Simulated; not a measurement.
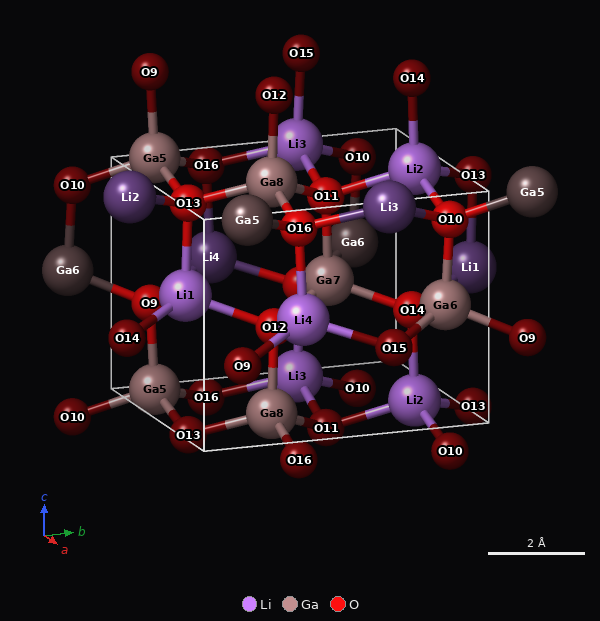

The structure as given in the input (ball-and-stick view of the cell of the calculation, seen slightly off an axis; neighbours outside the cell are drawn fainter; atoms are numbered from 1 in the order of the input).

# LiGaO₂: geometry relaxation (part 1 of 2)

LiGaO₂ (16 atoms in the cell), computed with DFT PBE, scalar-relativistic, plane waves, PAW, no spin polarisation.

The structure derives from an entry of the Crystallography Open Database. Figures and captions count atoms from 1; the log counts them from 0 in places.

**Input file**
```yaml
crystal:
  lattice:
    - [5.395, 0.0, 0.0]
    - [0.0, 6.367, 0.0]
    - [0.0, 0.0, 5.005]
  atoms:
    - { symbol: Li, position: [0.4175634212, 0.1245178331, 0.5004919263] }
    - { symbol: Li, position: [0.5824365788, 0.8754821669, 0.0004919263] }
    - { symbol: Li, position: [0.0824365788, 0.6245178331, 0.0004919263] }
    - { symbol: Li, position: [0.9175634212, 0.3754821669, 0.5004919263] }
    - { symbol: Ga, position: [0.0815848346, 0.1260798035, 0.0043947895] }
    - { symbol: Ga, position: [0.9184151654, 0.8739201965, 0.5043947895] }
    - { symbol: Ga, position: [0.4184151654, 0.6260798035, 0.5043947895] }
    - { symbol: Ga, position: [0.5815848346, 0.3739201965, 0.0043947895] }
    - { symbol: O, position: [0.0697082885, 0.1135234324, 0.3735469196] }
    - { symbol: O, position: [0.9302917115, 0.8864765676, 0.8735469196] }
    - { symbol: O, position: [0.4302917115, 0.6135234324, 0.8735469196] }
    - { symbol: O, position: [0.5697082885, 0.3864765676, 0.3735469196] }
    - { symbol: O, position: [0.4081055217, 0.1371990697, 0.8947663645] }
    - { symbol: O, position: [0.5918944783, 0.8628009303, 0.3947663645] }
    - { symbol: O, position: [0.0918944783, 0.6371990697, 0.3947663645] }
    - { symbol: O, position: [0.9081055217, 0.3628009303, 0.8947663645] }
basis:
  ecutwfc: 420
  ecutrho_ratio: 4
kpoints:
  mp_grid: { grid: [6, 4, 6] }
hamiltonian:
  xc: pbe
scf:
  occupations: { method: gaussian, width: 0.05 }
output:
  forces: true
  stress: true
  eigenvalues: true
  populations: true
  efg:
    contact_densities: true
    quadrupole_moments_barn: { O: -0.02558, Ga: 0.107, Li: -0.0401 }
relax:
  f_tol: 0.01
  max_steps: 40
```

Launch command:
```bash
dft run input.yaml --threads 2 --pin off --max-ram 5120MiB --backend cpu --events-out ev --progress --plain --runs-dir out
```

**Log**
```
Warning: output.stress: scf.convergence.dr2_threshold = 1e-7 eV (the SCF's general default) is looser than the 1.6e-9 eV advised for a printed stress (1e-10 eV for each atom of the cell: 16). What an SCF threshold leaves in a stress goes as its square root, and in the free energy as the threshold itself, and one threshold admits the most on a small cell: of the crystals measured, under no hybrid functional and no lock of the moments, on runs that ended without the residual-converged pass, on stresses that held no estimate of that error, the worst erred by over 100 MPa in a component at 1e-7 eV an atom and by under 5 at 1e-10. Every solve of this run answers to scf.convergence.dr2_threshold, and the tensor of one is reported: a single SCF on the reported geometry and on this run's grids (its basis.xc_grid and basis.ecutrho_ratio typed), with scf.convergence.dr2_threshold at 1.6e-9 eV or tighter, prints it and tightens no other solve. Else set scf.convergence.dr2_threshold to 1.6e-9 eV or tighter. The threshold is an SCF's pass mark: one that does not reach it within its budget of iterations ends unconverged, or closes short of it on a stop that the run arms, and scf.convergence.dr2_threshold's page says what that costs each kind of run
Engine: dft, x86_64-unknown-linux-gnu
Pseudopotentials: kind: paw
Pseudopotential: Li, paw, valence charge 3, recommended cutoff 420 eV (normal), Li.paw
Pseudopotential: Ga, paw, valence charge 13, recommended cutoff 420 eV (normal), Ga.paw
Pseudopotential: O, paw, valence charge 6, recommended cutoff 420 eV (normal), O.paw
Functional definition: PBE
  parameter kappa = 0.804
  parameter beta = 0.06672455060314922
  exchange = pbe_x(kappa = kappa, mu = beta*pi^2/3)
  correlation = pbe_c(beta = beta)
Crystal: 16 atoms, lattice volume = 171.922 Å³
Basis set: ecut = 420 eV, 3371 PW (Γ), exchange–correlation on 80×90×72 points (8 copies of the dense FFT grid, shifted against one another)
Bands: 72, of which v1, the nominal top of the filled ones, is band 56 counted from 1 (55 counted from 0)
Symmetry: 4 space group operations
Space group: Pna21 (ITA 33), of the structure as read, at distance tolerance 5.6e-5 Å
k-points: 48 of 144 (time reversal used)
Non-local potential: Li, projectors of the file, l = 0: 3, l = 1: 2, l = 2: 1
Non-local potential: Ga, projectors of the file, l = 0: 2, l = 1: 2, l = 2: 3, l = 3: 1
Non-local potential: O, projectors of the file, l = 0: 2, l = 1: 2, l = 2: 1
PAW form: soft (Blöchl's): semilocal exchange-correlation on the pseudo side does not see the compensation charge
PAW one-centre angular grid: Li, 110 points (default); XC on 64 Gauss nodes
PAW one-centre angular grid: Ga, 590 points (default); XC on 64 Gauss nodes
PAW one-centre angular grid: O, 110 points (default); XC on 64 Gauss nodes
Initial density: superposition of atomic densities (neutral atoms: chi_scale 0, normalization atom), corrected by the library's trained network
Initial wavefunctions: pseudopotential atomic-orbital guess
Functional: x = pbe(κ = 0.804, μ = 0.2195149727645171), c = pbe(β = 0.06672455060314922)
SCF iter   1: F=—  HF=-20502.739231 eV  |F-HF|=—  |Δ(HF+E_count)|=         —  Δρ=8.28e-4  dr2=5.82e-4  ethr=1.77e-3  ⟨swp⟩=5.7  Hψ=14216  notcnv=0  defer=128
preconditioner: auto → Resta (q_TF=auto, 2.540 Å⁻¹)  ε∞=3.8  [insulator: Δε(μ)=3.406 eV  Ē_g=17.274 eV  σ=0.050 eV  W_gap=1.00  n_scr=44 (ndim 8)  ℏωp=28.9 eV  f_vac=0.042  D(μ)=0.00/eV (n_scr^D=0)  ε∞_Penn≈3.8]
SCF iter   2: F=—  HF=-20502.739847 eV  |F-HF|=—  |Δ(HF+E_count)|=   6.16e-4  Δρ=4.44e-4  dr2=1.47e-4  ethr=5.20e-7  ⟨swp⟩=2.1  Hψ=6339  notcnv=0  defer=264
SCF iter   3: F=—  HF=-20502.740313 eV  |F-HF|=—  |Δ(HF+E_count)|=   4.66e-4  Δρ=1.99e-4  dr2=4.78e-5  ethr=1.31e-7  ⟨swp⟩=2.0  Hψ=4152  notcnv=0  defer=264
SCF iter   4: F=—  HF=-20502.740419 eV  |F-HF|=—  |Δ(HF+E_count)|=   1.06e-4  Δρ=3.52e-5  dr2=1.49e-6  ethr=2.23e-9  ⟨swp⟩=8.7  Hψ=16696  notcnv=0
iter 5 did not close the SCF: its close was put off for the readings that it lacked (scf_convergence_deferred on its scf_iter line)
SCF iter   5: F=-20502.740422 eV  HF=-20502.740423 eV  |F-HF|=4.94e-7  |Δ(HF+E_count)|=   3.50e-6  Δρ=2.19e-5  dr2=6.59e-7  ethr=1.33e-9  ⟨swp⟩=2.0  Hψ=5496  notcnv=0
SCF iter   6: F=-20502.740423 eV  HF=-20502.740423 eV  |F-HF|=3.90e-9  |Δ(HF+E_count)|=   1.16e-8  Δρ=5.63e-6  dr2=4.90e-8  ethr=5.88e-10  ⟨swp⟩=3.1  Hψ=12447  notcnv=0
SCF 1 converged in 6 iterations: F = -20502.740423 eV  dr2 = 4.90e-8
  greatest PAW one-centre occupation: 1.000 electrons in one spin orbital (limit 2), on the Li atom at site 3 (counted from 0), in its partial waves of l = 0
relax step   1: F+E_penalty+E_count = -20502.74042296 eV  Δ(F+E_penalty+E_count) = +0.000e0 eV  max|allowed force component| = 2.860e-1 eV/Å  Δτ_max = 0.0000 Å  (6 SCF iters, dr2 threshold 2.50e-6 eV, accepted)
Initial density: handed on by an earlier stage of this run
Initial wavefunctions: those handed on with the density
iter 1 solved again at ethr=4.59e-6 eV; its pass at ethr=3.10e-3 eV (dr2=5.14e-3 eV) is discarded
SCF iter   1: F=—  HF=-20502.767591 eV  |F-HF|=—  |Δ(HF+E_count)|=         —  Δρ=2.71e-3  dr2=5.23e-3  ethr=4.59e-6  ⟨swp⟩=1.0  Hψ=8662  notcnv=0  defer=456
preconditioner: auto → Resta (q_TF=auto, 2.540 Å⁻¹)  ε∞=3.8  [insulator: Δε(μ)=3.358 eV  Ē_g=17.235 eV  σ=0.050 eV  W_gap=1.00  n_scr=44 (ndim 8)  ℏωp=28.9 eV  f_vac=0.042  D(μ)=0.00/eV (n_scr^D=0)  ε∞_Penn≈3.8]
SCF iter   2: F=—  HF=-20502.766253 eV  |F-HF|=—  |Δ(HF+E_count)|=   1.34e-3  Δρ=1.18e-3  dr2=9.85e-4  ethr=4.59e-6  ⟨swp⟩=2.0  Hψ=4152  notcnv=0  defer=456
SCF iter   3: F=—  HF=-20502.765768 eV  |F-HF|=—  |Δ(HF+E_count)|=   4.85e-4  Δρ=3.62e-4  dr2=1.36e-4  ethr=8.79e-7  ⟨swp⟩=2.3  Hψ=4499  notcnv=0  defer=456
SCF iter   4: F=—  HF=-20502.765770 eV  |F-HF|=—  |Δ(HF+E_count)|=   1.99e-6  Δρ=8.36e-5  dr2=1.31e-5  ethr=1.21e-7  ⟨swp⟩=2.0  Hψ=5110  notcnv=0  defer=456
SCF iter   5: F=-20502.765766 eV  HF=-20502.765772 eV  |F-HF|=6.08e-6  |Δ(HF+E_count)|=   1.68e-6  Δρ=4.64e-5  dr2=2.46e-6  ethr=4.56e-9  ⟨swp⟩=10.4  Hψ=15736  notcnv=0
SCF 2 converged in 5 iterations: F = -20502.765766 eV  dr2 = 2.46e-6
relax step   2: F+E_penalty+E_count = -20502.76576553 eV  Δ(F+E_penalty+E_count) = -2.534e-2 eV  max|allowed force component| = 1.615e-1 eV/Å  Δτ_max = 0.0134 Å  (5 SCF iters, dr2 threshold 5.11e-6 eV, accepted)
SCF iter   1: F=—  HF=-20502.779479 eV  |F-HF|=—  |Δ(HF+E_count)|=         —  Δρ=2.96e-3  dr2=6.88e-3  ethr=6.11e-5  ⟨swp⟩=2.7  Hψ=7266  notcnv=0  defer=459
preconditioner: auto → Resta (q_TF=auto, 2.540 Å⁻¹)  ε∞=3.8  [insulator: Δε(μ)=3.301 eV  Ē_g=17.196 eV  σ=0.050 eV  W_gap=1.00  n_scr=44 (ndim 8)  ℏωp=28.9 eV  f_vac=0.040  D(μ)=0.00/eV (n_scr^D=0)  ε∞_Penn≈3.8]
SCF iter   2: F=—  HF=-20502.777758 eV  |F-HF|=—  |Δ(HF+E_count)|=   1.72e-3  Δρ=1.23e-3  dr2=1.24e-3  ethr=6.14e-6  ⟨swp⟩=2.4  Hψ=5420  notcnv=0  defer=459
SCF iter   3: F=—  HF=-20502.777215 eV  |F-HF|=—  |Δ(HF+E_count)|=   5.43e-4  Δρ=4.43e-4  dr2=2.12e-4  ethr=1.10e-6  ⟨swp⟩=3.0  Hψ=5748  notcnv=0  defer=459
SCF iter   4: F=—  HF=-20502.777205 eV  |F-HF|=—  |Δ(HF+E_count)|=   9.18e-6  Δρ=1.03e-4  dr2=1.86e-5  ethr=1.90e-7  ⟨swp⟩=2.0  Hψ=5107  notcnv=0  defer=459
SCF iter   5: F=—  HF=-20502.777205 eV  |F-HF|=—  |Δ(HF+E_count)|=   2.20e-7  Δρ=6.20e-5  dr2=5.10e-6  ethr=1.66e-8  ⟨swp⟩=2.0  Hψ=5219  notcnv=0  defer=459
SCF iter   6: F=-20502.777203 eV  HF=-20502.777203 eV  |F-HF|=1.81e-7  |Δ(HF+E_count)|=   2.01e-6  Δρ=1.11e-5  dr2=1.87e-7  ethr=1.46e-9  ⟨swp⟩=10.5  Hψ=15840  notcnv=0
SCF 3 converged in 6 iterations: F = -20502.777203 eV  dr2 = 1.87e-7
relax step   3: F+E_penalty+E_count = -20502.77720333 eV  Δ(F+E_penalty+E_count) = -1.144e-2 eV  max|allowed force component| = 1.715e-2 eV/Å  Δτ_max = 0.0154 Å  (6 SCF iters, dr2 threshold 1.63e-6 eV, accepted)
SCF iter   1: F=—  HF=-20502.777733 eV  |F-HF|=—  |Δ(HF+E_count)|=         —  Δρ=8.83e-4  dr2=4.19e-4  ethr=1.83e-6  ⟨swp⟩=2.0  Hψ=7171  notcnv=0  defer=461
preconditioner: auto → Resta (q_TF=auto, 2.540 Å⁻¹)  ε∞=3.8  [insulator: Δε(μ)=3.305 eV  Ē_g=17.202 eV  σ=0.050 eV  W_gap=1.00  n_scr=44 (ndim 8)  ℏωp=28.9 eV  f_vac=0.040  D(μ)=0.00/eV (n_scr^D=0)  ε∞_Penn≈3.8]
SCF iter   2: F=—  HF=-20502.777605 eV  |F-HF|=—  |Δ(HF+E_count)|=   1.28e-4  Δρ=4.10e-4  dr2=8.50e-5  ethr=3.74e-7  ⟨swp⟩=2.0  Hψ=4627  notcnv=0  defer=461
SCF iter   3: F=—  HF=-20502.777234 eV  |F-HF|=—  |Δ(HF+E_count)|=   3.71e-4  Δρ=6.58e-5  dr2=6.02e-6  ethr=7.59e-8  ⟨swp⟩=2.7  Hψ=6177  notcnv=0  defer=461
SCF iter   4: F=—  HF=-20502.777235 eV  |F-HF|=—  |Δ(HF+E_count)|=   5.72e-7  Δρ=2.47e-5  dr2=9.92e-7  ethr=5.37e-9  ⟨swp⟩=2.0  Hψ=5325  notcnv=0  defer=461
SCF iter   5: F=—  HF=-20502.777235 eV  |F-HF|=—  |Δ(HF+E_count)|=   4.06e-7  Δρ=1.04e-5  dr2=1.61e-7  ethr=8.86e-10  ⟨swp⟩=2.0  Hψ=4147  notcnv=0  defer=461
SCF iter   6: F=-20502.777235 eV  HF=-20502.777235 eV  |F-HF|=2.11e-9  |Δ(HF+E_count)|=   4.25e-8  Δρ=2.33e-6  dr2=1.05e-8  ethr=8.93e-11  ⟨swp⟩=8.9  Hψ=12727  notcnv=0
SCF 4 converged in 6 iterations: F = -20502.777235 eV  dr2 = 1.05e-8
relax step   4: F+E_penalty+E_count = -20502.77723540 eV  Δ(F+E_penalty+E_count) = -3.207e-5 eV  max|allowed force component| = 1.193e-2 eV/Å  Δτ_max = 0.0029 Å  (6 SCF iters, accepted)
SCF iter   1: F=—  HF=-20502.777679 eV  |F-HF|=—  |Δ(HF+E_count)|=         —  Δρ=4.38e-4  dr2=1.02e-4  ethr=1.04e-6  ⟨swp⟩=2.1  Hψ=6926  notcnv=0  defer=386
preconditioner: auto → Resta (q_TF=auto, 2.540 Å⁻¹)  ε∞=3.8  [insulator: Δε(μ)=3.306 eV  Ē_g=17.202 eV  σ=0.050 eV  W_gap=1.00  n_scr=44 (ndim 8)  ℏωp=28.9 eV  f_vac=0.040  D(μ)=0.00/eV (n_scr^D=0)  ε∞_Penn≈3.8]
SCF iter   2: F=—  HF=-20502.777648 eV  |F-HF|=—  |Δ(HF+E_count)|=   3.16e-5  Δρ=2.04e-4  dr2=2.08e-5  ethr=9.14e-8  ⟨swp⟩=2.0  Hψ=4565  notcnv=0  defer=382
SCF iter   3: F=—  HF=-20502.777288 eV  |F-HF|=—  |Δ(HF+E_count)|=   3.60e-4  Δρ=2.68e-5  dr2=9.57e-7  ethr=1.86e-8  ⟨swp⟩=2.0  Hψ=5659  notcnv=0  defer=382
SCF iter   4: F=—  HF=-20502.777288 eV  |F-HF|=—  |Δ(HF+E_count)|=   2.94e-7  Δρ=1.48e-5  dr2=3.13e-7  ethr=8.93e-11  ⟨swp⟩=8.1  Hψ=14393  notcnv=0
SCF iter   5: F=-20502.777288 eV  HF=-20502.777288 eV  |F-HF|=7.24e-9  |Δ(HF+E_count)|=   2.98e-8  Δρ=3.76e-6  dr2=2.04e-8  ethr=8.93e-11  ⟨swp⟩=2.0  Hψ=10483  notcnv=0
SCF 5 converged in 5 iterations: F = -20502.777288 eV  dr2 = 2.04e-8
relax step   5: F+E_penalty+E_count = -20502.77728847 eV  Δ(F+E_penalty+E_count) = -5.307e-5 eV  max|allowed force component| = 8.269e-4 eV/Å  Δτ_max = 0.0014 Å  (5 SCF iters, accepted)
```

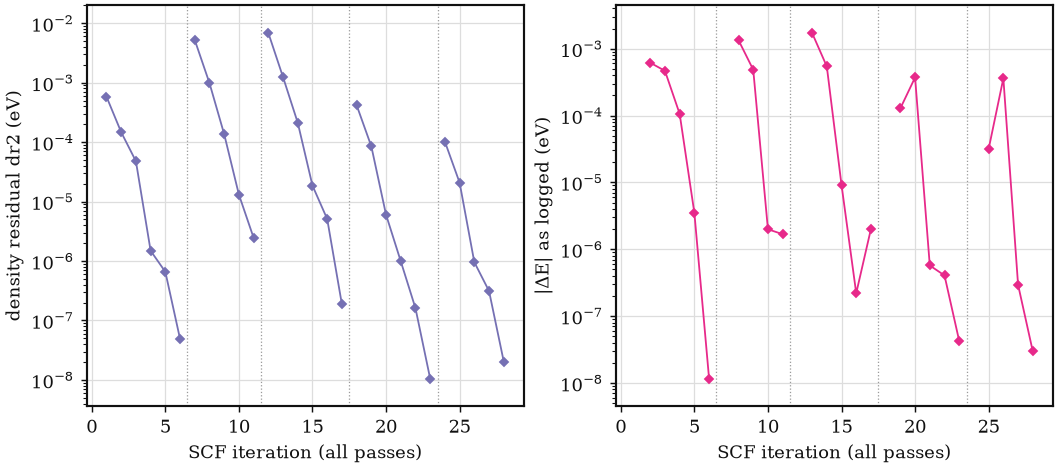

Convergence of the self-consistent field: density residual dr2 and size of the energy change against the SCF iteration. The dotted lines part the SCF passes of the relaxation: geometry steps, rejected trials and re-solves on a re-selected basis. The 5 passes take 5 to 6 iterations each, 28 in all.

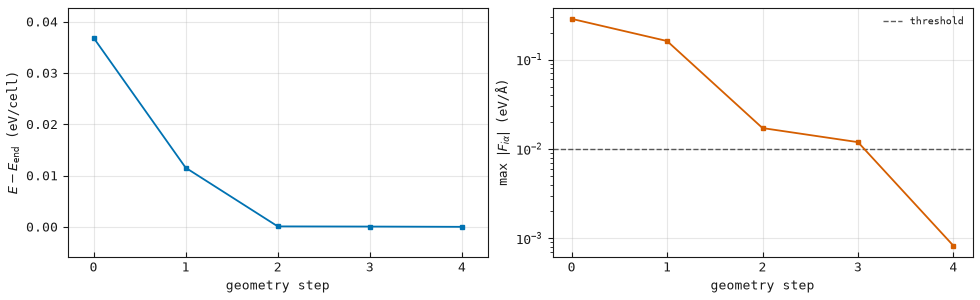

Progress of the relaxation, step by step (the first geometry is step 0 here and step 1 in the log).

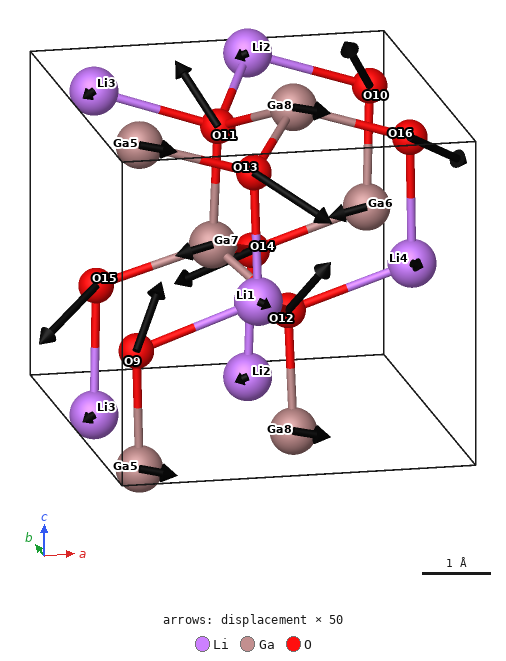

The starting structure with the displacements as black arrows, magnified 50 times (ball-and-stick view of the cell of the calculation, seen slightly off an axis). The energy falls by 36.9 meV per cell of the calculation in 4 geometry steps. Largest force component: 0.29 eV/Å at the start, 0.00083 eV/Å at the end. The largest moves, 0.029 Å, are those of O13, O14, O15 and O16. By element the largest moves are O 0.029 Å, Ga 0.012 Å, Li 0.004 Å. The cell stays as it was. Distances before and after: Li1–O14 1.985 → 1.964 Å, Ga5–O9 1.850 → 1.870 Å, Li1–O12 1.965 → 1.952 Å, Li1–O9 1.983 → 1.970 Å. The space group stays Pna2_1 (No. 33). (Atoms are counted from 1 in the order of the input.)

```
SCF converged after 5 iterations
Free energy (F): -20502.777288 eV
Harris-Foulkes:  -20502.777288 eV  (|F-HF|=7.24e-9)
Internal energy: -20502.777288 eV  (E = F + TS)
E sigma→0 (E₀):  -20502.777288 eV
Fermi energy:    6.469518 eV
--- Per-component energies (eV) ---
  E_band       = -639.894229
  E_kinetic    = 1961.069235
  E_local      = -11697.644998  (includes V_loc(G=0)·N_el)
  E_nonlocal   = 1979.865776
  E_hartree    = 5094.782601
  E_xc         = -908.381027
  E_vxc        = -1040.196407  (∫ρ·V_xc dr)
  E_paw        = -9335.265487  (= ΣΔE_a)
  E_vpaw       = -2032.577240  (= ΣTr[D̂ρ^β])
  E_aug_tail   = 0.019382  (compensation charges beyond the density's cutoff)
  E_ewald      = -7597.222771
  E_smearing   = -0.000000  (= −TS)
  E_closure    = -0.000000  (closes the sum)
  Σ components = -20502.777288   (vs F -20502.777288, Δ=0.00e0)
--- Forces (eV/Å), atoms counted from 1 ---
  atom   1  Li    -0.00020726     0.00082689    -0.00026526
  atom   2  Li     0.00020726    -0.00082689    -0.00026526
  atom   3  Li     0.00020726     0.00082689    -0.00026526
  atom   4  Li    -0.00020726    -0.00082689    -0.00026526
  atom   5  Ga     0.00007493     0.00012738     0.00045709
  atom   6  Ga    -0.00007493    -0.00012738     0.00045709
  atom   7  Ga    -0.00007493     0.00012738     0.00045709
  atom   8  Ga     0.00007493    -0.00012738     0.00045709
  atom   9  O      0.00062031     0.00049095    -0.00078264
  atom  10  O     -0.00062031    -0.00049095    -0.00078264
  atom  11  O     -0.00062031     0.00049095    -0.00078264
  atom  12  O      0.00062031    -0.00049095    -0.00078264
  atom  13  O      0.00024692    -0.00022987     0.00054422
  atom  14  O     -0.00024692     0.00022987     0.00054422
  atom  15  O     -0.00024692    -0.00022987     0.00054422
  atom  16  O      0.00024692     0.00022987     0.00054422
  max |Σ_I F_I| component: 1.86e-4 eV/Å
--- Stress (GPa, compression-positive) ---
        3.697417      -0.000000      -0.000000
       -0.000000       3.267348       0.000000
       -0.000000       0.000000       3.730668
  P = ⅓ Tr σ = 3.5651 GPa (35.651 kbar)
```

Time and hardware: the PBE relaxation behind this (16 atoms in its input) needed 5.2 min on 2 threads of AMD EPYC (Zen 3), with a peak memory of 0.77 GiB. The host was shared, and the program was a development build.
